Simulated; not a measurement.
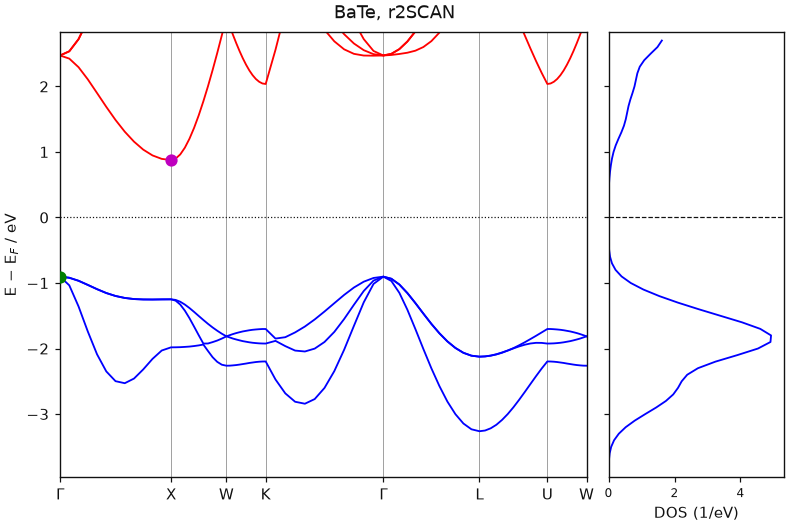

Write a caption that states what the plot shows.

Band structure and density of states of rocksalt BaTe, space group Fm-3m (No. 225), 2 atoms in the primitive cell (cubic a = 6.820 Å). r2SCAN, all-electron LAPW, no spin polarisation, no spin-orbit coupling, 7×7×7 k mesh, Fermi-Dirac smearing of 0.05 eV. Energies are counted from the Fermi level. The path runs straight from each named point to the next. The DOS curve is built from the levels of the k mesh with Gaussians 0.55 eV wide, which also blur the band edges; ripples of that width can come from the mesh.

A semiconductor. The gap along this path is 1.78 eV and indirect, from the valence-band top at Γ to the conduction-band bottom at X; the smallest direct gap is 2.12 eV, at X. Three bands meet at the valence-band top at Γ: it is triply degenerate (spin aside). The direct gaps are 3.74 eV at U, 2.12 eV at X and 3.38 eV at Γ. Within the window shown, the tallest peak of the filled states lies 0.9 eV under the valence-band top, at about 4.9 states per eV and cell.

Spin-orbit coupling is left out, which matters for Ba and Te. LDA, GGA and most meta-GGA functionals understate gaps. The cell is at 4 GPa in this functional.

The r2SCAN band structure behind this (2 atoms in its input) took 22 s of wall time on one thread of AMD EPYC 7R43 (Zen 3). Command: `dft run input.yaml --threads 1 --pin off --max-ram 3072MiB --backend cpu --events-out ev --progress --plain --runs-dir out`. The host was shared with other jobs. The program was a development build.
